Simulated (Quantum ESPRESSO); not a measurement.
CoTe: single-point calculation (part 3 of 3)

CoTe (P6₃/mmc, 4 atoms in the cell); Kohn-Sham DFT of a periodic cell, PBE, SSSP 1.3 efficiency PBE, spin-polarised (Quantum ESPRESSO 7.5); cutoff 748.31 eV, 8×8×5 k-mesh, fermi-dirac of 0.05 eV, collinear spins. The structure derives from an entry of the Crystallography Open Database. The volume is scaled by 1.06.

Geometry of the input (Å; fractional positions):
```
3.9622  0.0000  0.0000
-1.9811  3.4314  0.0000
0.0000  0.0000  5.4651
Te 0.6667  0.3333  0.7500
Te 0.3333  0.6667  0.2500
Co 0.0000  0.0000  0.5000
Co 0.0000  0.0000  0.0000
```

### The program's output, continued
```
   -82.2464 -82.2420 -45.6340 -45.5805 -45.5750 -45.5750 -45.5699 -45.5699
    -1.8994   0.3249   6.0031   8.2370   8.2370   9.8271  10.0542  10.0542
    10.4043  10.4043  11.2004  11.2004  12.1662  12.1662  12.2168  12.2781
    14.0669  14.0669  14.8967  16.7474  17.2668  17.2668  19.0191  19.0191
    20.4568  21.1012  22.2371

          k = 0.0000 0.0000 0.2900 (  3438 PWs)   bands (ev):

   -82.2450 -82.2433 -45.6175 -45.5970 -45.5734 -45.5734 -45.5715 -45.5715
    -1.3861  -0.5886   7.6555   8.6339   8.6339   9.2594   9.2594   9.3500
    10.6336  10.6336  10.9411  10.9411  11.2304  11.6013  13.0573  13.0573
    13.7280  13.7280  15.9263  16.9185  17.3063  17.3063  17.8633  17.8633
    19.5655  19.6778  23.7365

          k = 0.0000 0.1443 0.0000 (  3435 PWs)   bands (ev):

   -82.2469 -82.2415 -45.6403 -45.5758 -45.5756 -45.5741 -45.5694 -45.5693
    -1.9114   0.8374   5.4404   7.8811   8.1117   9.2656   9.9353   9.9845
    10.4128  10.8008  10.9824  11.2856  11.5483  11.5814  12.6032  13.3276
    13.3995  14.1544  15.5554  16.9434  17.5201  17.9830  18.5373  19.0649
    19.5102  22.0023  22.0909

          k = 0.0000 0.1443 0.1450 (  3442 PWs)   bands (ev):

   -82.2464 -82.2420 -45.6340 -45.5804 -45.5751 -45.5750 -45.5700 -45.5699
    -1.7401   0.3858   6.0680   8.0869   8.2393   9.0826   9.7249   9.8124
    10.3605  10.5926  11.1186  11.2040  11.8082  12.0879  12.2844  12.6315
    13.4300  13.9928  15.8384  16.7620  17.7849  17.7882  18.1539  19.0457
    20.1452  21.2689  21.9454

          k = 0.0000 0.1443 0.2900 (  3458 PWs)   bands (ev):

   -82.2450 -82.2433 -45.6175 -45.5970 -45.5736 -45.5734 -45.5716 -45.5715
    -1.2412  -0.4738   7.2967   8.3470   8.6059   8.7454   9.1554   9.5668
    10.5774  10.6843  10.8910  10.9529  11.6706  11.7225  12.5138  12.8610
    13.1216  13.5356  16.3437  16.6958  17.4118  17.8464  18.0823  18.3883
    20.3407  21.0857  22.5851

          k = 0.0000 0.2887 0.0000 (  3439 PWs)   bands (ev):

   -82.2469 -82.2415 -45.6402 -45.5762 -45.5757 -45.5741 -45.5697 -45.5694
    -1.4443   0.8302   6.0202   7.0303   8.1519   8.1785   9.3284   9.7450
     9.8423  10.9114  10.9527  11.2429  11.4981  11.5749  12.3280  12.6112
    13.5401  14.3133  15.6762  17.1891  17.2980  17.8348  18.8170  19.5283
    20.2311  22.1820  23.1533

          k = 0.0000 0.2887 0.1450 (  3445 PWs)   bands (ev):

   -82.2463 -82.2420 -45.6339 -45.5804 -45.5755 -45.5751 -45.5704 -45.5700
    -1.2879   0.5093   6.0965   7.4274   8.0906   8.2554   9.2199   9.5630
    10.1193  10.8249  10.9638  11.1906  11.5109  11.8755  12.1708  12.3715
    13.5472  13.9055  15.8948  15.9980  18.2565  18.4386  19.0732  19.8151
    20.3534  21.2337  22.5064

          k = 0.0000 0.2887 0.2900 (  3457 PWs)   bands (ev):

   -82.2450 -82.2433 -45.6174 -45.5970 -45.5739 -45.5735 -45.5720 -45.5716
    -0.8393  -0.1753   6.4682   7.0764   8.5384   8.9037   8.9121   9.4892
    10.4403  10.8041  10.8281  11.0056  11.6656  11.8785  12.1966  12.4600
    12.8273  13.1598  15.7463  16.1672  18.8712  19.0181  19.1167  19.7635
    20.5690  21.8941  22.4943

          k = 0.0000 0.4330 0.0000 (  3458 PWs)   bands (ev):

   -82.2469 -82.2414 -45.6401 -45.5766 -45.5759 -45.5740 -45.5701 -45.5694
    -0.7669   0.6570   5.8845   6.9118   7.7345   8.2468   8.8239   8.9796
     9.6899  10.8710  11.0739  11.1208  11.4504  11.5717  11.7170  12.1679
    13.3649  14.5404  15.5334  16.5302  16.9399  16.9930  20.8103  21.5864
    22.6600  22.6697  24.8534

          k = 0.0000 0.4330 0.1450 (  3452 PWs)   bands (ev):

   -82.2463 -82.2420 -45.6338 -45.5803 -45.5759 -45.5752 -45.5707 -45.5701
    -0.6439   0.5151   5.6041   6.7392   8.0610   8.3147   8.7872   9.1998
     9.9318  10.8921  10.9940  11.1821  11.3838  11.6155  11.6902  12.2705
    13.5955  13.8080  15.1837  15.7898  18.0604  18.3611  20.3738  21.1384
    21.7558  23.3350  23.5942

          k = 0.0000 0.4330 0.2900 (  3464 PWs)   bands (ev):

   -82.2450 -82.2433 -45.6173 -45.5969 -45.5743 -45.5736 -45.5723 -45.5717
    -0.3063   0.1399   5.5693   6.0345   8.4836   8.6676   8.8895   9.3491
    10.3965  10.8413  11.0087  11.1132  11.2920  11.4312  12.1001  12.5615
    12.8130  13.3308  15.2177  15.9692  18.3139  19.2944  19.9372  21.5479
    22.2013  22.3474  23.0190

          k = 0.0000-0.5774 0.0000 (  3480 PWs)   bands (ev):

   -82.2468 -82.2414 -45.6401 -45.5767 -45.5759 -45.5740 -45.5702 -45.5695
    -0.2495   0.3599   5.4175   7.6091   7.7855   8.2068   8.3814   8.5428
     9.5975  10.8427  10.9960  11.1954  11.3044  11.4757  11.5725  12.0560
    13.2933  14.6349  15.5720  16.1068  16.6891  16.9851  22.4897  23.1349
    23.2088  23.2170  25.3050

          k = 0.0000-0.5774 0.1450 (  3460 PWs)   bands (ev):

   -82.2463 -82.2420 -45.6338 -45.5803 -45.5761 -45.5753 -45.5708 -45.5701
    -0.1710   0.3352   5.2328   6.5855   8.1620   8.4183   8.5460   9.0516
     9.8558  10.8993  11.0258  11.2112  11.2708  11.3984  11.6302  12.2370
    13.4811  13.7488  15.0109  15.7191  17.9596  18.3324  20.7219  21.7249
    23.3722  24.2043  24.2907

          k = 0.0000-0.5774 0.2900 (  3460 PWs)   bands (ev):

   -82.2450 -82.2433 -45.6173 -45.5969 -45.5745 -45.5737 -45.5725 -45.5717
     0.0241   0.2261   5.1616   5.6182   8.4918   8.5387   8.8238   9.2869
    10.4495  10.9995  11.0501  11.1024  11.1856  11.2385  11.9438  12.6591
    12.7825  13.5295  14.9788  15.9575  18.4009  18.4115  20.1739  22.2427
    22.5535  24.3105  24.3926

          k = 0.1250 0.2165 0.0000 (  3435 PWs)   bands (ev):

   -82.2469 -82.2415 -45.6402 -45.5760 -45.5757 -45.5741 -45.5696 -45.5694
    -1.5957   0.8437   5.8300   7.5627   7.8459   8.3904   9.3616   9.9382
    10.0049  10.9114  10.9620  11.3170  11.5139  11.5730  12.4639  13.2054
    13.5137  13.5298  16.6414  16.8481  16.9862  18.4280  18.6781  18.8743
    19.7610  22.5013  22.5795

          k = 0.1250 0.2165 0.1450 (  3441 PWs)   bands (ev):

   -82.2464 -82.2420 -45.6339 -45.5804 -45.5754 -45.5751 -45.5702 -45.5700
    -1.4339   0.4799   6.1417   7.8871   7.9665   8.2565   9.2421   9.6626
    10.3246  10.7081  11.0268  11.1938  11.5555  11.9186  12.3099  12.7690
    12.9831  13.9596  16.5710  16.7446  17.0235  17.9547  19.3479  19.5665
    19.8785  21.0543  23.2922

          k = 0.1250 0.2165 0.2900 (  3450 PWs)   bands (ev):

   -82.2450 -82.2433 -45.6174 -45.5970 -45.5738 -45.5735 -45.5718 -45.5716
    -0.9671  -0.2659   6.7661   7.4563   8.4283   8.8729   8.9300   9.5313
    10.6337  10.6350  10.8770  10.9659  11.8604  11.9007  12.0833  12.3802
    12.7614  13.4455  16.5908  16.7445  17.2143  18.1598  19.2276  19.4038
    21.1726  21.3757  22.6523

          k = 0.1250 0.3608 0.0000 (  3450 PWs)   bands (ev):

   -82.2469 -82.2414 -45.6402 -45.5764 -45.5759 -45.5740 -45.5699 -45.5695
    -1.0184   0.7680   6.4601   6.5666   7.4298   8.0542   8.9371   9.3023
    10.0215  10.9401  11.0901  11.1869  11.4785  11.5600  12.0521  12.5643
    13.2880  13.5452  15.8088  16.3634  17.8803  18.3981  18.6816  20.9423
    21.9551  22.6162  24.0783

          k = 0.1250 0.3608 0.1450 (  3450 PWs)   bands (ev):

   -82.2463 -82.2420 -45.6339 -45.5804 -45.5758 -45.5753 -45.5705 -45.5701
    -0.8803   0.5564   6.0332   6.7712   7.9070   8.1012   8.7938   9.3464
    10.2145  10.8827  10.9826  11.1919  11.4199  11.7317  11.8954  12.4561
    12.9094  13.9331  16.0834  16.6004  17.4262  18.6479  18.7273  21.1828
    21.4846  22.1551  23.6982

          k = 0.1250 0.3608 0.2900 (  3460 PWs)   bands (ev):

   -82.2450 -82.2433 -45.6174 -45.5969 -45.5742 -45.5737 -45.5722 -45.5717
    -0.4926   0.0507   6.0393   6.4337   8.0293   8.4392   9.0966   9.4085
    10.5379  10.7577  10.9727  11.0612  11.4056  11.6049  11.9355  12.2443
    12.8560  13.7895  16.0744  16.6620  18.1730  18.8300  19.4633  20.0051
    20.5945  22.5159  23.3680

          k = 0.1250 0.5052 0.0000 (  3467 PWs)   bands (ev):

   -82.2468 -82.2414 -45.6401 -45.5766 -45.5760 -45.5740 -45.5701 -45.5695
    -0.3481   0.4919   5.5344   7.4634   7.5167   7.7907   8.5718   8.6642
    10.0338  10.9147  11.0213  11.2375  11.3918  11.4964  11.5616  12.2083
    13.0530  13.6193  15.3596  16.1227  17.5794  18.8256  20.5412  22.2610
    22.9946  24.0705  24.8937

          k = 0.1250 0.5052 0.1450 (  3453 PWs)   bands (ev):

   -82.2463 -82.2420 -45.6338 -45.5803 -45.5760 -45.5754 -45.5708 -45.5702
    -0.2566   0.4353   5.4198   6.6194   7.5258   8.4184   8.5150   9.0837
    10.1748  10.9153  11.0058  11.2613  11.3387  11.4216  11.6140  12.4343
    12.7692  13.6238  16.0421  16.2862  17.0406  19.3785  20.5120  21.1956
    22.4950  23.2748  24.3289

          k = 0.1250 0.5052 0.2900 (  3452 PWs)   bands (ev):

   -82.2450 -82.2433 -45.6173 -45.5969 -45.5744 -45.5738 -45.5724 -45.5718
    -0.0201   0.2520   5.3988   5.8199   7.7031   8.1409   9.1379   9.3231
    10.5470  10.8930  11.0794  11.1743  11.2064  11.2526  11.8095  12.1691
    13.1824  14.1049  15.6035  16.4777  18.3450  18.7966  19.2604  21.1374
    21.8599  22.6621  23.6880

          k = 0.2500 0.4330 0.0000 (  3457 PWs)   bands (ev):

   -82.2468 -82.2414 -45.6401 -45.5765 -45.5761 -45.5740 -45.5700 -45.5697
    -0.4227   0.6004   5.7132   7.0160   7.3690   7.6584   8.7812   8.8189
    10.2237  10.9508  11.0920  11.2537  11.4762  11.5289  11.6855  12.6420
    12.6744  12.6986  14.8913  17.5036  18.1786  19.3890  20.0661  21.0353
    22.8200  23.9619  24.3115

          k = 0.2500 0.4330 0.1450 (  3470 PWs)   bands (ev):

   -82.2463 -82.2420 -45.6338 -45.5803 -45.5759 -45.5755 -45.5706 -45.5703
    -0.3221   0.5151   5.8183   6.2781   7.3013   8.2444   8.5593   9.0759
    10.3557  10.9386  10.9879  11.2904  11.3921  11.5185  11.6117  12.1712
    12.7665  13.6011  15.7668  17.6063  18.3768  18.4658  19.0534  21.6173
    21.9939  23.0090  24.5720

          k = 0.2500 0.4330 0.2900 (  3447 PWs)   bands (ev):

   -82.2450 -82.2433 -45.6173 -45.5969 -45.5743 -45.5739 -45.5723 -45.5719
    -0.0559   0.2696   5.9003   5.9147   7.1225   7.6669   9.2212   9.3370
    10.6492  10.8192  11.0823  11.2135  11.2409  11.2861  11.7255  11.9112
    13.4490  14.3530  16.9996  17.1630  18.0644  18.5784  19.4821  19.6634
    20.2466  21.5887  24.2997

          k = 0.2500 0.5774 0.0000 (  3463 PWs)   bands (ev):

   -82.2468 -82.2414 -45.6401 -45.5765 -45.5762 -45.5740 -45.5700 -45.5698
     0.0327   0.3515   5.2893   7.1544   7.3111   8.0561   8.3677   8.7362
    10.3008  10.9790  10.9922  11.1634  11.4848  11.5250  11.5757  12.2892
    12.3908  12.7216  14.6695  17.5866  19.5089  19.8416  20.7106  20.8475
    22.6566  23.6505  24.0669

          k = 0.2500 0.5774 0.1450 (  3458 PWs)   bands (ev):

   -82.2463 -82.2419 -45.6338 -45.5803 -45.5759 -45.5756 -45.5706 -45.5704
     0.0856   0.3489   5.4286   6.6912   6.7210   8.1891   8.6715   8.9015
    10.4087  10.9744  10.9826  11.2202  11.4216  11.5073  11.5315  12.0048
    12.8216  13.3047  15.5139  17.7320  18.6004  19.8185  20.3010  20.8957
    21.0784  23.6530  23.6617

          k = 0.2500 0.5774 0.2900 (  3457 PWs)   bands (ev):

   -82.2450 -82.2433 -45.6173 -45.5969 -45.5743 -45.5740 -45.5723 -45.5720
     0.2070   0.3111   5.6942   6.0411   6.5982   7.2759   9.2496   9.2992
    10.6897  10.9460  10.9601  11.0878  11.3581  11.4200  11.6002  11.7646
    13.8955  14.3480  16.8550  17.7533  17.9118  18.4973  19.4145  20.4043
    21.0939  21.3616  22.5329

     the Fermi energy is    12.0317 ev

!    total energy              =    -649.96863180 Ry
     estimated scf accuracy    <          1.9E-10 Ry
     smearing contrib. (-TS)   =      -0.00229802 Ry
     internal energy E=F+TS    =    -649.96633378 Ry

     The total energy is F=E-TS. E is the sum of the following terms:
     one-electron contribution =    -489.37885365 Ry
     hartree contribution      =     267.23506119 Ry
     xc contribution           =     -94.41222629 Ry
     ewald contribution        =    -333.41031503 Ry

     total magnetization       =     0.59 Bohr mag/cell
     absolute magnetization    =     0.64 Bohr mag/cell

     convergence has been achieved in  29 iterations

     Forces acting on atoms (cartesian axes, Ry/au):

     atom    1 type  1   force =    -0.00000000   -0.00000000    0.00000000
     atom    2 type  1   force =     0.00000000    0.00000000    0.00000000
     atom    3 type  2   force =    -0.00000000    0.00000000   -0.00000000
     atom    4 type  2   force =     0.00000000    0.00000000   -0.00000000

     Total force =     0.000000     Total SCF correction =     0.000000

     Computing stress (Cartesian axis) and pressure

          total   stress  (Ry/bohr**3)                   (kbar)     P=      -41.95
  -0.00024388  -0.00000000   0.00000000          -35.88       -0.00        0.00
  -0.00000000  -0.00024388  -0.00000000           -0.00      -35.88       -0.00
   0.00000000   0.00000000  -0.00036764            0.00        0.00      -54.08

=------------------------------------------------------------------------------=
   JOB DONE.
=------------------------------------------------------------------------------=
```

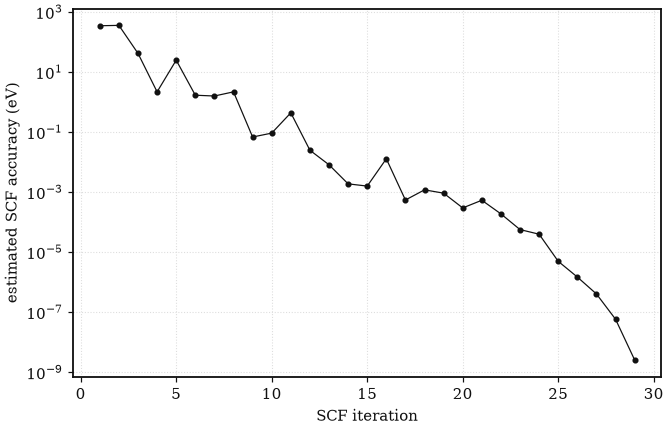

**Figure 1.** Convergence of the self-consistent field: estimated SCF accuracy against the iteration. The field takes 29 iterations in all.

### Key numbers

| quantity | value |
| --- | --- |
| outcome | converged |
| space group (tolerance 0.01 Å) | P6₃/mmc (194) |
| electrons treated | 46 |
| free energy | −8843.2737 eV |
| Fermi energy | 12.032 eV |
| gap on the k-point mesh | none (metallic) |
| net moment of the cell | 0.59 μB |
| integrated absolute moment | 0.64 μB |
| pressure | −4.19 GPa |
| largest force (length of the vector) | under 0.001 eV/Å |
| wall time | 3.3 min (CPU time 6.5 min) |
| peak memory | 0.54 GiB |

Hardware used: 2 MPI ranks of Arm Neoverse V1. The host was shared with other jobs.
